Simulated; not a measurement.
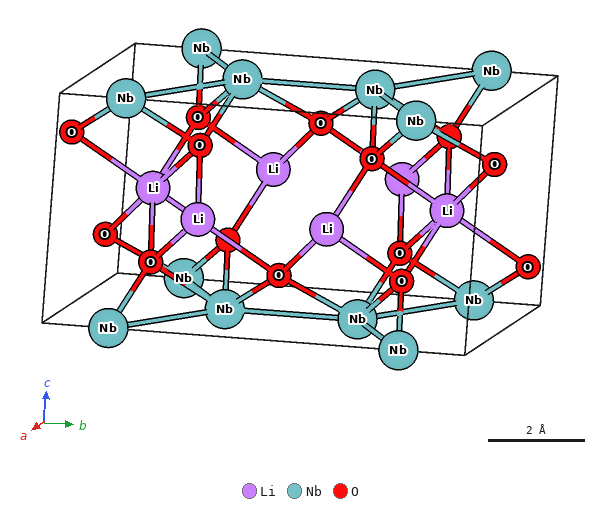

Figure 1. The structure as given in the input (ball-and-stick view of the cell 2 times as large as that of the calculation, set on its symmetry axes, seen slightly off an axis). An atom can appear more than once, as a periodic image.

**Geometry relaxation, with input and output: LiNbO$_{3}$ (part 1 of 2)**

LiNbO$_{3}$ (C2/m, 10 atoms in the cell), computed with DFT r2SCAN, scalar-relativistic, plane waves, PAW.

The structure derives from a Materials Project entry. The run did not end well. It belongs to a series of runs on one base structure; here: volume × 0.88, shape and atoms relaxed.

Input file
```yaml
crystal:
  lattice:
    - [2.4411223557, -4.66013598, 0.0030669088]
    - [2.4411223557, 4.66013598, 0.0030669088]
    - [-1.151378498, 0.0, 4.666755271]
  atoms:
    - { symbol: Li, position: [0.3476783838, 0.6523216162, 0.5] }
    - { symbol: Li, position: [0.6523216162, 0.3476783838, 0.5] }
    - { symbol: Nb, position: [0.1569873326, 0.8430126674, 0.0] }
    - { symbol: Nb, position: [0.8430126674, 0.1569873326, 0.0] }
    - { symbol: O, position: [0.7895057982, 0.7895057982, 0.7855270846] }
    - { symbol: O, position: [0.2104942018, 0.2104942018, 0.2144729154] }
    - { symbol: O, position: [0.0414131738, 0.4480071876, 0.7592531855] }
    - { symbol: O, position: [0.5519928124, 0.9585868262, 0.2407468145] }
    - { symbol: O, position: [0.9585868262, 0.5519928124, 0.2407468145] }
    - { symbol: O, position: [0.4480071876, 0.0414131738, 0.7592531855] }
basis:
  ecutwfc: 500
kpoints:
  mp_grid: { grid: [6, 6, 6] }
hamiltonian:
  xc: r2scan
scf:
  occupations: { method: gaussian, width: 0.02 }
output:
  forces: true
  stress: true
  eigenvalues: true
relax:
  adjacent_minimum: "off"
  f_tol: 0.01
  max_steps: 30
  cell: { stress_tol: 0.1, fix: [volume] }
```

Launch command:
```bash
dft run input.yaml --threads 2 --pin off --max-ram 5120MiB --backend cpu --events-out ev --progress --plain --runs-dir out
```

Output
```
Engine: dft, x86_64-unknown-linux-gnu
Pseudopotentials: kind: paw
Pseudopotential: Li, paw, valence charge 3, recommended cutoff 500 eV (meta_gga), Li.paw
Pseudopotential: Nb, paw, valence charge 13, recommended cutoff 500 eV (meta_gga), Nb.paw
Pseudopotential: O, paw, valence charge 6, recommended cutoff 500 eV (meta_gga), O.paw
Functional definition: r2SCAN
  parameter k0 = 0.174
  parameter k1 = 0.065
  parameter a1 = 4.9479
  exchange = r2scan_x(k0 = k0, k1 = k1, a1 = a1)
  correlation = r2scan_c
Crystal: 10 atoms, lattice volume = 106.211 Å³
Basis set: ecut = 500 eV, 2693 PW (Γ), exchange–correlation on 160×160×144 points (64 copies of the dense FFT grid, shifted against one another)
Bands: 44, of which v1, the nominal top of the filled ones, is band 34 counted from 1 (33 counted from 0)
Symmetry: 4 space group operations
Space group: C2/m (ITA 12), of the structure as read, at distance tolerance 4.7e-5 Å
k-points: 68 of 216
Non-local potential: Li, projectors of the file, l = 0: 3, l = 1: 2, l = 2: 1
Non-local potential: Nb, projectors of the file, l = 0: 3, l = 1: 2, l = 2: 2, l = 3: 1
Non-local potential: O, projectors of the file, l = 0: 2, l = 1: 2, l = 2: 1
PAW form: soft (Blöchl's): semilocal exchange-correlation on the pseudo side does not see the compensation charge
PAW frozen core: Nb, regenerated for the run's functional (the file was generated under x = pbe(κ = 0.804, μ = 0.2195149727645171), c = pbe(β = 0.06672455060314922))
PAW frozen core: O, regenerated for the run's functional (the file was generated under x = pbe(κ = 0.804, μ = 0.2195149727645171), c = pbe(β = 0.06672455060314922))
PAW one-centre angular grid: Li, 302 points (default); XC on 327 of its mesh's 2665 points in the sphere
PAW one-centre angular grid: Nb, 590 points (default); XC on 160 Gauss nodes
PAW one-centre angular grid: O, 302 points (default); XC on 160 Gauss nodes
Initial density: superposition of atomic densities (neutral atoms: chi_scale 0, normalization atom), corrected by the library's trained network
Initial wavefunctions: pseudopotential atomic-orbital guess
Functional: x = r2scan, c = r2scan; τ floored in thin density (d = 2e-4 eV/Å³)
SCF iter   1: F=—  HF=-12960.136019 eV  |F-HF|=—  |Δ(HF+E_count)|=         —  Δρ=1.51e-2  dr2=3.47e-1  dr2_τ=6.76e-1  ethr=1.77e-3  ⟨swp⟩=6.2  Hψ=11984  notcnv=0  defer=1
preconditioner: auto → Resta (q_TF=auto, 2.533 Å⁻¹)  ε∞=4.5  [insulator: Δε(μ)=4.303 eV  Ē_g=13.302 eV  σ=0.020 eV  W_gap=1.00  n_scr=24 (ndim 8)  ℏωp=25.0 eV  f_vac=0.087  D(μ)=0.00/eV (n_scr^D=0)  ε∞_Penn≈4.5]
SCF iter   2: F=—  HF=-12960.221419 eV  |F-HF|=—  |Δ(HF+E_count)|=   8.54e-2  Δρ=6.90e-3  dr2=1.81e-2  dr2_τ=1.72e-2  ethr=5.11e-4  ⟨swp⟩=2.5  Hψ=5578  notcnv=0  defer=272
SCF iter   3: F=—  HF=-12960.221869 eV  |F-HF|=—  |Δ(HF+E_count)|=   4.50e-4  Δρ=2.96e-3  dr2=4.75e-3  dr2_τ=5.38e-4  ethr=2.66e-5  ⟨swp⟩=2.0  Hψ=4612  notcnv=0  defer=272
SCF iter   4: F=—  HF=-12960.222153 eV  |F-HF|=—  |Δ(HF+E_count)|=   2.84e-4  Δρ=5.32e-4  dr2=1.81e-4  dr2_τ=2.80e-5  ethr=6.99e-6  ⟨swp⟩=2.0  Hψ=4432  notcnv=0  defer=272
SCF iter   5: F=—  HF=-12960.222249 eV  |F-HF|=—  |Δ(HF+E_count)|=   9.66e-5  Δρ=2.54e-4  dr2=6.76e-5  dr2_τ=9.43e-6  ethr=2.66e-7  ⟨swp⟩=2.0  Hψ=4713  notcnv=0  defer=272
SCF iter   6: F=—  HF=-12960.222241 eV  |F-HF|=—  |Δ(HF+E_count)|=   8.12e-6  Δρ=6.90e-5  dr2=6.67e-6  dr2_τ=4.14e-7  ethr=9.94e-8  ⟨swp⟩=2.0  Hψ=4215  notcnv=0  defer=272
SCF iter   7: F=—  HF=-12960.222243 eV  |F-HF|=—  |Δ(HF+E_count)|=   1.36e-6  Δρ=3.25e-5  dr2=9.25e-7  dr2_τ=9.74e-8  ethr=9.81e-9  ⟨swp⟩=2.0  Hψ=4202  notcnv=0  defer=272
SCF iter   8: F=-12960.222243 eV  HF=-12960.222243 eV  |F-HF|=1.24e-9  |Δ(HF+E_count)|=   1.43e-7  Δρ=5.30e-6  dr2=3.50e-8  dr2_τ=1.80e-9  ethr=1.47e-10  ⟨swp⟩=9.1  Hψ=13813  notcnv=0
SCF 1 converged in 8 iterations: F = -12960.222243 eV  dr2 = 3.50e-8
  greatest PAW one-centre occupation: 1.001 electrons in one spin orbital (limit 2), on the Nb atom at site 3 (counted from 0), in its partial waves of l = 0
relax step   1: F+E_penalty+E_count = -12960.22224284 eV  Δ(F+E_penalty+E_count) = +0.000e0 eV  max|allowed force component| = 1.076e0 eV/Å  Δτ_max = 0.0000 Å  P = +19.433 GPa  Ω = 106.211 Å³  fix = [volume]  reactions: volume +19.433 GPa  (8 SCF iters, dr2 threshold 1.00e-7 eV, accepted)
Basis set: ecut = 500 eV, 2689 PW (Γ), exchange–correlation on 160×160×144 points (64 copies of the dense FFT grid, shifted against one another)
Initial density: handed on by an earlier stage of this run
Initial wavefunctions: those handed on with the density
iter 1 solved again at ethr=6.23e-5 eV; its pass at ethr=3.10e-3 eV (dr2=4.24e-2 eV) is discarded
SCF iter   1: F=—  HF=-12960.475708 eV  |F-HF|=—  |Δ(HF+E_count)|=         —  Δρ=5.48e-3  dr2=4.02e-2  dr2_τ=4.88e-1  ethr=6.23e-5  ⟨swp⟩=2.2  Hψ=14208  notcnv=0
preconditioner: auto → Resta (q_TF=auto, 2.533 Å⁻¹)  ε∞=4.9  [insulator: Δε(μ)=3.615 eV  Ē_g=12.722 eV  σ=0.020 eV  W_gap=1.00  n_scr=24 (ndim 8)  ℏωp=25.0 eV  f_vac=0.082  D(μ)=0.00/eV (n_scr^D=0)  ε∞_Penn≈4.9]
SCF iter   2: F=—  HF=-12960.407263 eV  |F-HF|=—  |Δ(HF+E_count)|=   6.84e-2  Δρ=2.92e-3  dr2=1.08e-2  dr2_τ=5.82e-4  ethr=5.91e-5  ⟨swp⟩=3.0  Hψ=5413  notcnv=0
SCF iter   3: F=—  HF=-12960.404966 eV  |F-HF|=—  |Δ(HF+E_count)|=   2.30e-3  Δρ=1.77e-3  dr2=2.89e-3  dr2_τ=5.51e-4  ethr=1.59e-5  ⟨swp⟩=2.2  Hψ=5255  notcnv=0
SCF iter   4: F=—  HF=-12960.404502 eV  |F-HF|=—  |Δ(HF+E_count)|=   4.65e-4  Δρ=4.38e-4  dr2=1.63e-4  dr2_τ=1.67e-5  ethr=4.25e-6  ⟨swp⟩=2.0  Hψ=4763  notcnv=0  defer=1
SCF iter   5: F=—  HF=-12960.404550 eV  |F-HF|=—  |Δ(HF+E_count)|=   4.89e-5  Δρ=1.09e-4  dr2=2.13e-5  dr2_τ=2.46e-6  ethr=2.39e-7  ⟨swp⟩=2.1  Hψ=4608  notcnv=0  defer=1
SCF iter   6: F=—  HF=-12960.404550 eV  |F-HF|=—  |Δ(HF+E_count)|=   5.16e-7  Δρ=5.47e-5  dr2=2.52e-6  dr2_τ=3.02e-7  ethr=3.13e-8  ⟨swp⟩=2.0  Hψ=4218  notcnv=0  defer=1
SCF iter   7: F=—  HF=-12960.404551 eV  |F-HF|=—  |Δ(HF+E_count)|=   7.01e-7  Δρ=4.50e-5  dr2=1.96e-6  dr2_τ=2.81e-7  ethr=1.47e-9  ⟨swp⟩=6.7  Hψ=11900  notcnv=0
SCF iter   8: F=-12960.404550 eV  HF=-12960.404550 eV  |F-HF|=1.16e-8  |Δ(HF+E_count)|=   2.24e-7  Δρ=5.07e-6  dr2=2.27e-8  dr2_τ=1.92e-9  ethr=1.47e-9  ⟨swp⟩=2.9  Hψ=10402  notcnv=0
SCF 2 converged in 8 iterations: F = -12960.404550 eV  dr2 = 2.27e-8
relax step   2: F+E_penalty+E_count = -12960.40455037 eV  Δ(F+E_penalty+E_count) = -1.823e-1 eV  max|allowed force component| = 1.817e-1 eV/Å  Δτ_max = 0.0479 Å  P = +11.738 GPa  Ω = 106.211 Å³  energy of the carried Pulay correction = -9.939e-18 eV  fix = [volume]  reactions: volume +11.738 GPa  (8 SCF iters, dr2 threshold 1.00e-6 eV, accepted)
iter 1 solved again at ethr=6.20e-6 eV; its pass at ethr=3.10e-3 eV (dr2=4.21e-3 eV) is discarded
SCF iter   1: F=—  HF=-12960.420481 eV  |F-HF|=—  |Δ(HF+E_count)|=         —  Δρ=1.99e-3  dr2=4.21e-3  dr2_τ=6.47e-2  ethr=6.20e-6  ⟨swp⟩=2.9  Hψ=13261  notcnv=0
preconditioner: auto → Resta (q_TF=auto, 2.533 Å⁻¹)  ε∞=4.9  [insulator: Δε(μ)=3.572 eV  Ē_g=12.653 eV  σ=0.020 eV  W_gap=1.00  n_scr=24 (ndim 8)  ℏωp=25.0 eV  f_vac=0.077  D(μ)=0.00/eV (n_scr^D=0)  ε∞_Penn≈4.9]
SCF iter   2: F=—  HF=-12960.420213 eV  |F-HF|=—  |Δ(HF+E_count)|=   2.67e-4  Δρ=1.08e-3  dr2=1.39e-3  dr2_τ=1.05e-4  ethr=6.19e-6  ⟨swp⟩=2.0  Hψ=5304  notcnv=0
SCF iter   3: F=—  HF=-12960.419938 eV  |F-HF|=—  |Δ(HF+E_count)|=   2.75e-4  Δρ=5.28e-4  dr2=3.86e-4  dr2_τ=4.78e-5  ethr=2.04e-6  ⟨swp⟩=2.0  Hψ=4196  notcnv=0
SCF iter   4: F=—  HF=-12960.419887 eV  |F-HF|=—  |Δ(HF+E_count)|=   5.19e-5  Δρ=1.58e-4  dr2=2.21e-5  dr2_τ=2.34e-6  ethr=5.67e-7  ⟨swp⟩=2.0  Hψ=4179  notcnv=0
SCF iter   5: F=—  HF=-12960.419895 eV  |F-HF|=—  |Δ(HF+E_count)|=   8.67e-6  Δρ=6.92e-5  dr2=6.60e-6  dr2_τ=8.21e-7  ethr=3.26e-8  ⟨swp⟩=2.2  Hψ=4407  notcnv=0
SCF iter   6: F=—  HF=-12960.419895 eV  |F-HF|=—  |Δ(HF+E_count)|=   8.72e-8  Δρ=4.27e-5  dr2=1.62e-6  dr2_τ=2.89e-7  ethr=9.71e-9  ⟨swp⟩=2.0  Hψ=4465  notcnv=0
SCF iter   7: F=-12960.419895 eV  HF=-12960.419895 eV  |F-HF|=5.23e-8  |Δ(HF+E_count)|=   2.17e-7  Δρ=1.18e-5  dr2=1.21e-7  dr2_τ=9.04e-9  ethr=1.47e-9  ⟨swp⟩=5.4  Hψ=10784  notcnv=0
the search or the solves at the SCF's close seem to have found levels that the self-consistency loop had missed (the run counts 1). By its estimate they hold under 1e-12 electrons; where the run keeps them, the occupations were computed again with them
SCF 3 converged in 7 iterations: F = -12960.419895 eV  dr2 = 1.21e-7
relax step   3: F+E_penalty+E_count = -12960.41989512 eV  Δ(F+E_penalty+E_count) = -1.534e-2 eV  max|allowed force component| = 1.593e-1 eV/Å  Δτ_max = 0.0158 Å  P = +10.433 GPa  Ω = 106.211 Å³  energy of the carried Pulay correction = -9.939e-18 eV  fix = [volume]  reactions: volume +10.433 GPa  (7 SCF iters, dr2 threshold 1.00e-6 eV, accepted)
iter 1 solved again at ethr=1.77e-5 eV; its pass at ethr=3.10e-3 eV (dr2=1.20e-2 eV) is discarded
SCF iter   1: F=—  HF=-12960.431111 eV  |F-HF|=—  |Δ(HF+E_count)|=         —  Δρ=3.10e-3  dr2=1.21e-2  dr2_τ=7.75e-2  ethr=1.77e-5  ⟨swp⟩=3.0  Hψ=13003  notcnv=0
preconditioner: auto → Resta (q_TF=auto, 2.533 Å⁻¹)  ε∞=4.9  [insulator: Δε(μ)=3.484 eV  Ē_g=12.623 eV  σ=0.020 eV  W_gap=1.00  n_scr=24 (ndim 8)  ℏωp=25.0 eV  f_vac=0.073  D(μ)=0.00/eV (n_scr^D=0)  ε∞_Penn≈4.9]
SCF iter   2: F=—  HF=-12960.431302 eV  |F-HF|=—  |Δ(HF+E_count)|=   1.91e-4  Δρ=1.64e-3  dr2=3.19e-3  dr2_τ=3.21e-4  ethr=1.77e-5  ⟨swp⟩=2.0  Hψ=5176  notcnv=0
SCF iter   3: F=—  HF=-12960.430842 eV  |F-HF|=—  |Δ(HF+E_count)|=   4.60e-4  Δρ=7.45e-4  dr2=9.74e-4  dr2_τ=7.63e-5  ethr=4.69e-6  ⟨swp⟩=2.0  Hψ=3968  notcnv=0
SCF iter   4: F=—  HF=-12960.430684 eV  |F-HF|=—  |Δ(HF+E_count)|=   1.58e-4  Δρ=2.19e-4  dr2=4.07e-5  dr2_τ=3.81e-6  ethr=1.43e-6  ⟨swp⟩=2.0  Hψ=4209  notcnv=0
SCF iter   5: F=—  HF=-12960.430702 eV  |F-HF|=—  |Δ(HF+E_count)|=   1.81e-5  Δρ=1.28e-4  dr2=1.93e-5  dr2_τ=3.19e-6  ethr=5.99e-8  ⟨swp⟩=2.0  Hψ=5168  notcnv=0
SCF iter   6: F=—  HF=-12960.430699 eV  |F-HF|=—  |Δ(HF+E_count)|=   3.24e-6  Δρ=5.20e-5  dr2=1.72e-6  dr2_τ=3.11e-7  ethr=2.84e-8  ⟨swp⟩=2.0  Hψ=4197  notcnv=0
SCF iter   7: F=-12960.430699 eV  HF=-12960.430699 eV  |F-HF|=9.43e-8  |Δ(HF+E_count)|=   1.11e-7  Δρ=1.52e-5  dr2=1.94e-7  dr2_τ=1.42e-8  ethr=1.47e-9  ⟨swp⟩=5.6  Hψ=10964  notcnv=0
SCF 4 converged in 7 iterations: F = -12960.430699 eV  dr2 = 1.94e-7
relax step   4: F+E_penalty+E_count = -12960.43069941 eV  Δ(F+E_penalty+E_count) = -1.080e-2 eV  max|allowed force component| = 2.798e-1 eV/Å  Δτ_max = 0.0336 Å  P = +9.564 GPa  Ω = 106.211 Å³  energy of the carried Pulay correction = -9.939e-18 eV  fix = [volume]  reactions: volume +9.564 GPa  (7 SCF iters, dr2 threshold 1.00e-6 eV, accepted)
iter 1 solved again at ethr=9.08e-6 eV; its pass at ethr=3.10e-3 eV (dr2=6.17e-3 eV) is discarded
SCF iter   1: F=—  HF=-12960.428785 eV  |F-HF|=—  |Δ(HF+E_count)|=         —  Δρ=2.38e-3  dr2=6.30e-3  dr2_τ=4.04e-2  ethr=9.08e-6  ⟨swp⟩=2.5  Hψ=12304  notcnv=0
preconditioner: auto → Resta (q_TF=auto, 2.533 Å⁻¹)  ε∞=4.9  [insulator: Δε(μ)=3.578 eV  Ē_g=12.626 eV  σ=0.020 eV  W_gap=1.00  n_scr=24 (ndim 8)  ℏωp=25.0 eV  f_vac=0.072  D(μ)=0.00/eV (n_scr^D=0)  ε∞_Penn≈4.9]
SCF iter   2: F=—  HF=-12960.433484 eV  |F-HF|=—  |Δ(HF+E_count)|=   4.70e-3  Δρ=1.44e-3  dr2=1.55e-3  dr2_τ=2.37e-4  ethr=9.08e-6  ⟨swp⟩=2.4  Hψ=5469  notcnv=0
SCF iter   3: F=—  HF=-12960.433381 eV  |F-HF|=—  |Δ(HF+E_count)|=   1.03e-4  Δρ=6.41e-4  dr2=5.33e-4  dr2_τ=3.68e-5  ethr=2.28e-6  ⟨swp⟩=2.6  Hψ=4490  notcnv=0
SCF iter   4: F=—  HF=-12960.433323 eV  |F-HF|=—  |Δ(HF+E_count)|=   5.84e-5  Δρ=1.21e-4  dr2=1.76e-5  dr2_τ=1.87e-6  ethr=7.84e-7  ⟨swp⟩=2.0  Hψ=4186  notcnv=0
SCF iter   5: F=—  HF=-12960.433327 eV  |F-HF|=—  |Δ(HF+E_count)|=   4.24e-6  Δρ=3.85e-5  dr2=1.63e-6  dr2_τ=2.62e-7  ethr=2.59e-8  ⟨swp⟩=2.0  Hψ=5134  notcnv=0
SCF iter   6: F=—  HF=-12960.433327 eV  |F-HF|=—  |Δ(HF+E_count)|=   5.43e-7  Δρ=3.25e-5  dr2=1.07e-6  dr2_τ=1.61e-7  ethr=1.47e-9  ⟨swp⟩=5.9  Hψ=11396  notcnv=0
SCF iter   7: F=-12960.433327 eV  HF=-12960.433327 eV  |F-HF|=9.93e-9  |Δ(HF+E_count)|=   1.81e-7  Δρ=8.37e-6  dr2=7.17e-8  dr2_τ=8.25e-9  ethr=1.47e-9  ⟨swp⟩=5.0  Hψ=10487  notcnv=0
SCF 5 converged in 7 iterations: F = -12960.433327 eV  dr2 = 7.17e-8
relax step   5: F+E_penalty+E_count = -12960.43332716 eV  Δ(F+E_penalty+E_count) = -2.628e-3 eV  max|allowed force component| = 8.294e-2 eV/Å  Δτ_max = 0.0225 Å  P = +9.427 GPa  Ω = 106.211 Å³  energy of the carried Pulay correction = -9.939e-18 eV  fix = [volume]  reactions: volume +9.427 GPa  (7 SCF iters, dr2 threshold 1.00e-6 eV, accepted)
iter 1 solved again at ethr=8.52e-6 eV; its pass at ethr=3.10e-3 eV (dr2=5.79e-3 eV) is discarded
SCF iter   1: F=—  HF=-12960.421228 eV  |F-HF|=—  |Δ(HF+E_count)|=         —  Δρ=2.70e-3  dr2=5.91e-3  dr2_τ=1.19e-1  ethr=8.52e-6  ⟨swp⟩=2.9  Hψ=13142  notcnv=0
```

Cost: the r2SCAN fixed-volume relaxation behind this (10 atoms in its input) was stopped at its time limit after 98 s of wall time on 2 threads of Intel Xeon Platinum 8375C (Ice Lake), with a peak memory of 0.87 GiB. The host was shared with other jobs. The program was a development build.
